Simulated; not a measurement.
A series of calculations on WC

**1. Relaxation**

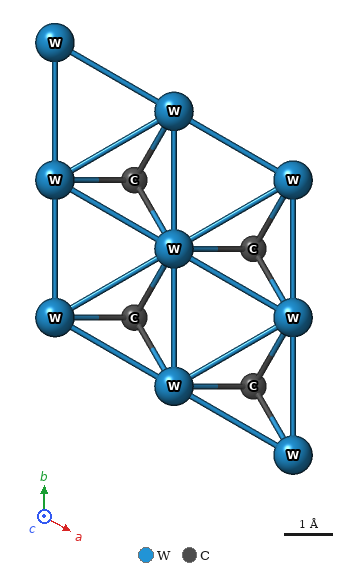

Starting structure of solid WC (set up in P-6m2). Style: ball-and-stick. Shown: the cell of the calculation, repeated 2 × 2 × 1 with one cell outlined, along the c axis.

Theory: DFT PBEsol, scalar-relativistic, plane waves, PAW.

Input file:
```yaml
crystal:
  lattice:
    - [2.9165944337, 0.0, 0.0]
    - [-1.4582972168, 2.5258448721, 0.0]
    - [0.0, 0.0, 2.83943579]
  atoms:
    - { symbol: W, position: [0.0, 0.0, 0.0] }
    - { symbol: C, position: [0.66666667, 0.33333333, 0.5] }
basis:
  ecutwfc: 420
kpoints:
  mp_grid: { grid: [18, 18, 14] }
hamiltonian:
  xc: pbesol
scf:
  occupations: { method: gaussian, width: 0.1 }
output:
  forces: true
  stress: true
  eigenvalues: true
relax:
  adjacent_minimum: "off"
  f_tol: 0.005
  max_steps: 80
  cell: { stress_tol: 0.05 }
```

Command:
```bash
dft run input.yaml --threads 1 --pin off --max-ram 2560MiB --backend cpu --events-out ev --progress --plain --runs-dir out
```

Q: Where does the relaxation end?

A: Over 3 accepted moves (4 points after the start) the energy falls by 7.2 meV per cell of the calculation. All forces vanish by symmetry, so only the cell relaxes. Pressure: −6.50 GPa at the start and −0.03 GPa at the end. At 1 point the geometry stayed and the basis and grid were re-selected for the new cell (energy shift of 0.6 meV per cell of the calculation at most each time). The atoms keep their places relative to the cell (all moves are under 0.005 Å). Cell: a = b 2.917 → 2.898 Å (−0.6 %), c 2.839 → 2.828 Å (−0.4 %). Volume −1.6 %. Among the contacts that change: W1–W1 2.917 → 2.898 Å, W1–C2 2.203 → 2.191 Å, W1–W1 (another image) 2.839 → 2.828 Å. The space group stays P-6m2 (No. 187). Cost: 46 s on 1 thread of Arm Neoverse V1 (shared host), peak memory 0.4 GiB.

**2. A change**

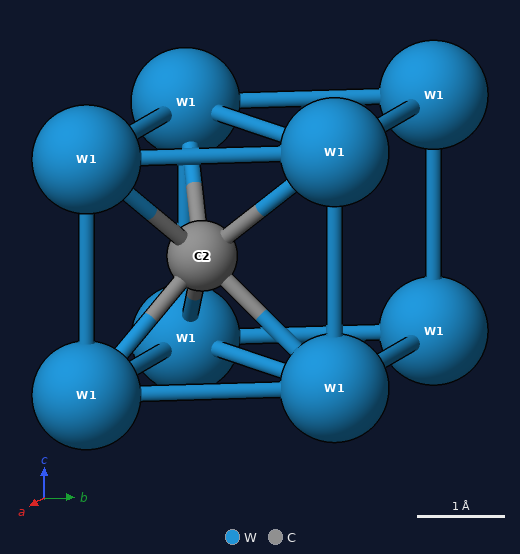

Reference structure: crystalline WC (set up in P-6m2). The picture is a ball-and-stick view of the cell of the calculation, seen slightly off an axis.

The calculation used DFT PBEsol, scalar-relativistic, plane waves, PAW. Set-up: plane-wave cutoff 420 eV; k-point mesh 24 × 24 × 18; occupations gaussian; smearing width 0.1 eV; no spin polarisation.

Change: Uniaxial strain along c, +4.5 %, is applied. The a and b axes and the atoms are relaxed.

### What is the effect?

The drawn cell changes as follows: a = b 2.898 → 2.876 Å (−0.8 %), c 2.828 → 2.955 Å (+4.5 %); the volume changes by +2.9 %. The atoms keep their places relative to the cell (all moves are under 0.005 Å). Among the bonded contacts that change: W–W 2.828 → 2.955 Å, C–W 2.191 → 2.223 Å, W–W 2.898 → 2.876 Å. The space group stays P-6m2 (No. 187). The energy rises by 55.0 meV per atom. The pressure goes from 0.0 to −12.3 GPa. The principal stresses (compression positive) are −36.9 GPa along c and none across it.

Drawn alike, the variant:

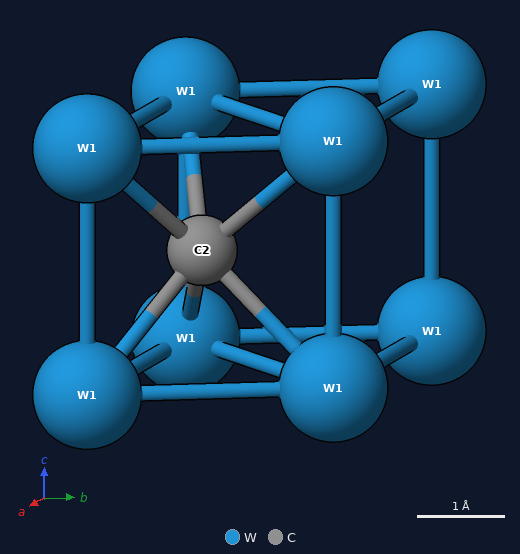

**3. Series**

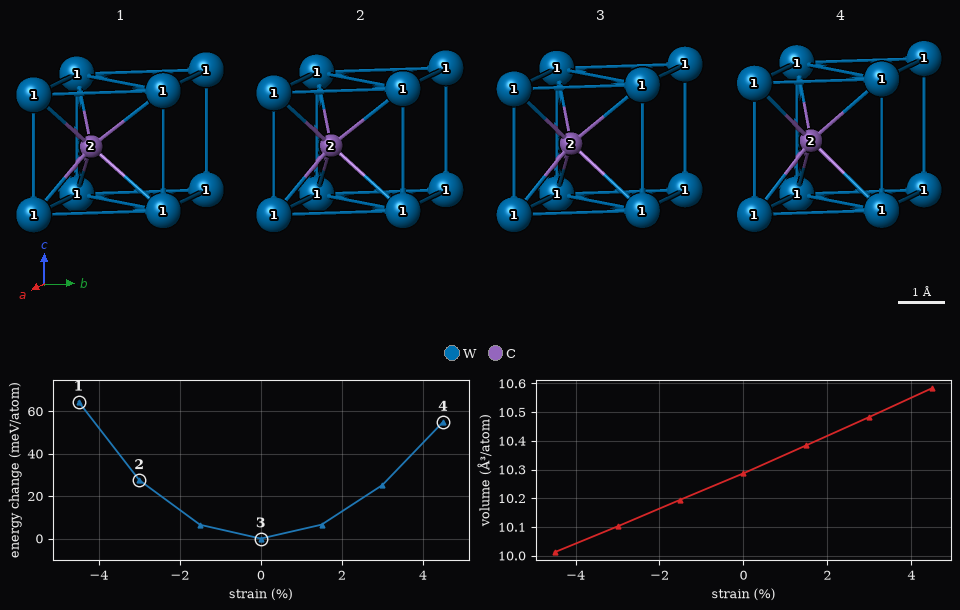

Members of a series of calculations on a crystal of WC (set up in P-6m2), marked on the first curve. Style: ball-and-stick. Shown: the cell of the calculation, slightly off an axis.

All numbers below come from DFT PBEsol, scalar-relativistic, plane waves, PAW. Settings: plane-wave cutoff 420 eV; k-point mesh 24 × 24 × 18; occupations gaussian; smearing width 0.1 eV; no spin polarisation.

Describe the series.

Answer. Uniaxial strain along c; a, b and atoms relaxed. 1 (strain −4.5 %): energy change 64.5 meV/atom, volume 10.01 Å³ per atom. 2 (strain −3.0 %): energy change 27.5 meV/atom, volume 10.10 Å³ per atom. 3 (strain 0.0 %): energy change 0.0 meV/atom, volume 10.29 Å³ per atom. 4 (strain 4.5 %): energy change 55.0 meV/atom, volume 10.58 Å³ per atom. The rest compares 1 with 4. The drawn cell changes as follows: a = b 2.926 → 2.876 Å (−1.7 %), c 2.701 → 2.955 Å (+9.4 %); the volume changes by +5.7 %. Near-neighbour distances before and after: W–W 2.701 → 2.955 Å, C–W 2.163 → 2.223 Å, W–W 2.926 → 2.876 Å.
